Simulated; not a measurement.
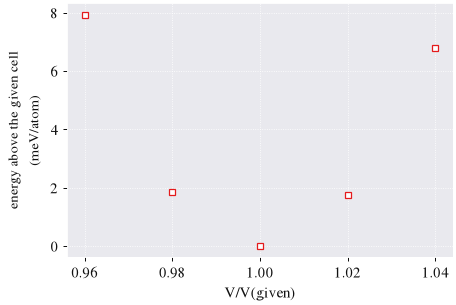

The plot gives the computed energy above the given cell against V/V(given) for ScF₃, space group R32 (No. 155).

Structure:
```cif
data_structure
_symmetry_space_group_name_H-M 'P 1'
_symmetry_Int_Tables_number 1
_cell_length_a 4.0873
_cell_length_b 4.0873
_cell_length_c 4.0873
_cell_angle_alpha 89.873
_cell_angle_beta 89.873
_cell_angle_gamma 89.873
_cell_volume 68.28
loop_
_atom_site_label
_atom_site_type_symbol
_atom_site_fract_x
_atom_site_fract_y
_atom_site_fract_z
_atom_site_occupancy
Sc1 Sc 0.00000 0.00000 0.00000 1
F1 F 0.50000 0.99868 0.00132 1
F2 F 0.00132 0.50000 0.99868 1
F3 F 0.99868 0.00132 0.50000 1
```

Calculation: plane-wave density functional theory, PAW datasets, Gaussian smearing 0.05 eV: equation of state, the given zero-pressure cell scaled in volume with shape and atoms relaxed. Level: BLYP, no spin polarisation. The state reached is without moments.

exact exchange fraction 0; fraction rule fixed; exchange screening 0 1/Å; wave cutoff 420 eV; k mesh 6×6×6.

V(given) is 17.07 Å³/atom.

From this curve and the settings, what does the calculation give for the pressure at the same points?

The pressure falls from 3.87 GPa at V/V(given) 0.96 to −3.13 GPa at 1.04, and changes sign near 1.00.

```
V/V(given)  pressure (GPa)
      0.96            3.87
      0.98            1.83
      1.00           -0.01
      1.02           -1.65
      1.04           -3.13
```

Time and hardware: 5 of the runs behind this (BLYP fixed-volume relaxation; inputs of 4 atoms) needed 5.1 to 7.3 s of wall time each (median 5.4 s), on 4 threads of Arm Neoverse N1. Launch command: `dft run input.yaml --threads 4 --pin off --max-ram 8192MiB --backend cpu --events-out ev --progress --plain --runs-dir out`. The hosts were shared, so the times are rough. The program was a development build.
